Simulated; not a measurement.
System: MgO, space group P-6m2 (No. 187).

Structure:
```
Mg O
1.0
     2.93802    0.00000    0.00000
    -1.46901    2.54440    0.00000
     0.00000    0.00000    2.67968
Mg O
1 1
Direct
  0.00000 0.00000 0.00000
  0.33333 0.66667 0.50000
```

Calculation: all-electron LAPW DFT, no spin polarisation; energies at scaled volumes of the given cell, shape and fractions fixed, counted from the fit's minimum, third-order Birch-Murnaghan fit. Level: PBEsol.

| setting | value |
| --- | --- |
| k mesh | 10×10×10 |
| occupations | Fermi–Dirac |
| smearing width | 0.05 eV |
| potentials | all electron LAPW, scalar relativistic |
| program settings | basis error eV/atom 0.001 |

What does the calculation give for the energy against volume? The volume takes the values 9.41, 9.62, 9.82, 10.02, 10.22, 10.42, 10.62 Å³/atom.

A third-order Birch–Murnaghan fit gives V0 = 9.74 Å³/atom, B0 = 146 GPa and B′ = 4.1. The energy is 5.30 meV/atom at volume 9.41 Å³/atom and 30.80 meV/atom at 10.62 Å³/atom; the lowest computed point is at volume 9.82 Å³/atom (0.25 meV/atom), in a single well.

```csv
volume (Å³/atom),energy (meV/atom)
9.41,5.30
9.62,0.77
9.82,0.25
10.02,3.33
10.22,9.65
10.42,18.90
10.62,30.80
```

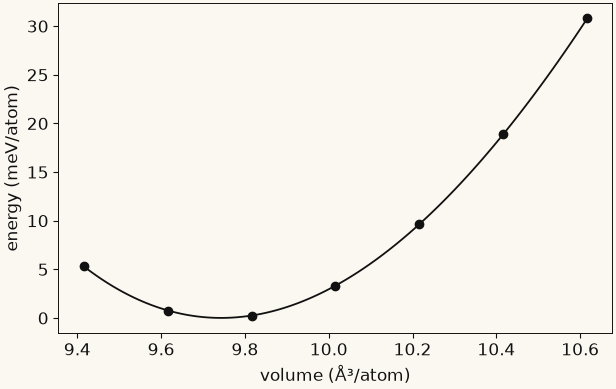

Caveats: the atomic fractions, and in a volume scan the shape, are frozen while scaling, which makes layered, chain and framework solids too stiff.

Time and hardware: the PBEsol equation of state behind this (2 atoms in its input) took 57 s (wall time) on one thread of Intel Xeon Platinum 8488C (Sapphire Rapids). The host was shared, and the program was a development build.
